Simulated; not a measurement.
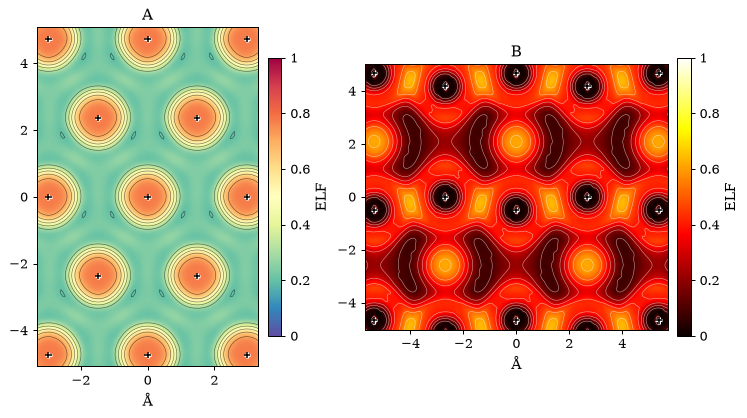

The ELF of 2 systems, each on a plane through atoms (crosses mark nuclei in the plane).

Theory: DFT PBEsol, scalar-relativistic, plane waves, PAW.

System 1: Rh, the (001) plane of the conventional cell. Space group Cmcm; a structure from a database of computed crystals, not necessarily the ambient phase; changed on purpose from its base cell (strain +0.0875 x Voigt [1, 0, 0, 0, 0, 0], atoms carried along); computed pressure about −27 GPa in this cell; computed without spin polarisation.

```
Rh
1.0
     2.96994    0.00000    0.00000
     0.00000    4.73019    0.00000
     0.00000    0.00000    4.42849
Rh
4
Direct
  0.50000 0.16667 0.75000
  0.00000 0.66667 0.75000
  0.00000 0.33333 0.25000
  0.50000 0.83333 0.25000
```

System 2: Ge, the (010) plane of the conventional cell. Space group Fmmm; a cell that goes back to a database of computed crystals (as listed there, or changed since), not necessarily the ambient phase.

```cif
data_structure
_symmetry_space_group_name_H-M 'P 1'
_symmetry_Int_Tables_number 1
_cell_length_a 5.3714
_cell_length_b 5.8629
_cell_length_c 9.3395
_cell_angle_alpha 90.000
_cell_angle_beta 90.000
_cell_angle_gamma 90.000
_cell_volume 294.12
loop_
_atom_site_label
_atom_site_type_symbol
_atom_site_fract_x
_atom_site_fract_y
_atom_site_fract_z
_atom_site_occupancy
Ge1 Ge 0.50000 0.00000 0.27632 1
Ge2 Ge 0.00000 0.50000 0.27632 1
Ge3 Ge 0.00000 0.00000 0.77632 1
Ge4 Ge 0.50000 0.50000 0.77632 1
Ge5 Ge 0.00000 0.00000 0.22368 1
Ge6 Ge 0.50000 0.50000 0.22368 1
Ge7 Ge 0.50000 0.00000 0.72368 1
Ge8 Ge 0.00000 0.50000 0.72368 1
Ge9 Ge 0.00000 0.27274 0.00000 1
Ge10 Ge 0.50000 0.77274 0.00000 1
Ge11 Ge 0.50000 0.27274 0.50000 1
Ge12 Ge 0.00000 0.77274 0.50000 1
Ge13 Ge 0.50000 0.22726 0.00000 1
Ge14 Ge 0.00000 0.72726 0.00000 1
Ge15 Ge 0.00000 0.22726 0.50000 1
Ge16 Ge 0.50000 0.72726 0.50000 1
```

### Match each panel to its system.

Panel A is system 1, Rh: the plane holds Rh. Rh–Rh (2.79 Å): the ELF is about 0.25 at the midpoint: no localised pair shows between them. Panel B is system 2, Ge: the plane holds Ge.

Of two timed runs behind this (PBEsol single point; inputs of 2 to 4 atoms), the shorter took 27 s of wall time and the longer 90 s, on one thread of Intel Xeon Platinum 8259CL (Skylake/Cascade Lake). Launch command: `dft run input.yaml --threads 1 --pin off --max-ram 2560MiB --backend cpu --events-out ev --progress --plain --runs-dir out`. The hosts were shared, so the times are rough. The program was a development build.
